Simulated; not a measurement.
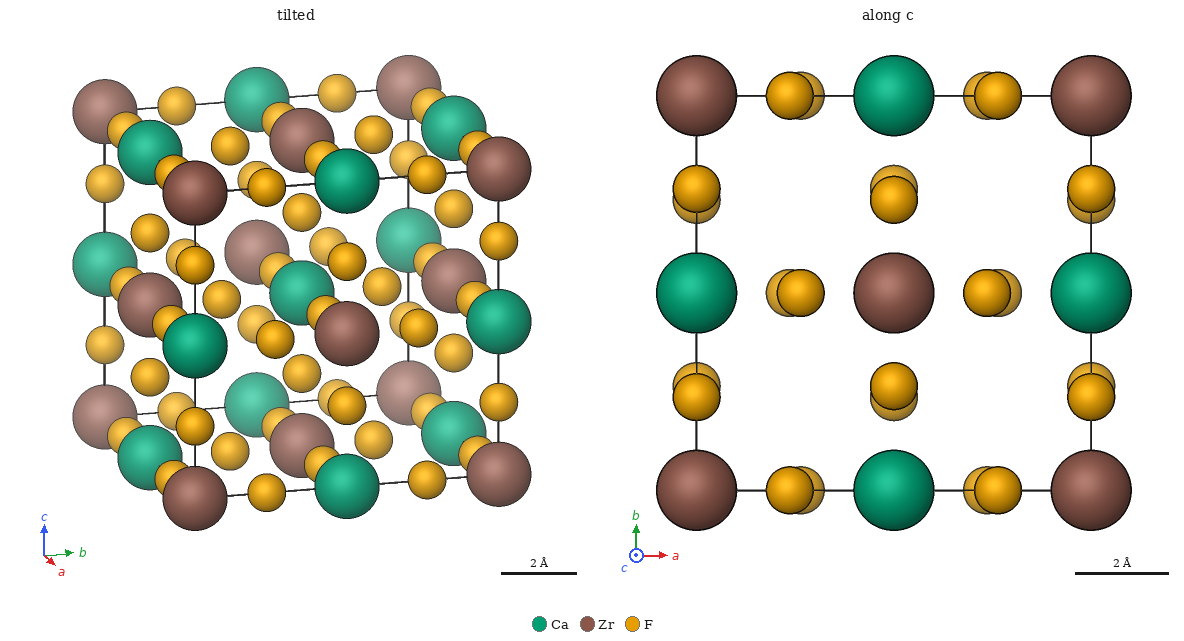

Crystal structure, spheres-only style, seen slightly off an axis and along the c axis. The lines enclose the conventional unit cell; boundary atoms appear with their images.

CaZrF$_{6}$, space group Fm-3m (No. 225), a = 8.51 Å, b = 8.51 Å, c = 8.51 Å, α = 90.00°, β = 90.00°, γ = 90.00°.

Computed with DFT, PBEsol, plane waves, PAW. Settings: a plane-wave cutoff of 420 eV, k-points about 0.32 Å⁻¹ apart, no spin polarisation.

Q: What is the electronic character?

A: An insulator at this level, with a gap of 7.01 eV, direct.

Q: Estimate ε∞.

A: ε∞ averages 2.0.

Origin of the cell: a structure listed in the Materials Project. Earlier steps of the study may have refined or changed the cell and positions. A calculation with the program used it as input.

The PBEsol phonon run behind this needed 20 s of wall time on 4 threads of Intel Xeon 6975P-C (Granite Rapids), with a peak memory of 1.1 GiB. The host was shared with other jobs. The program was a development build.
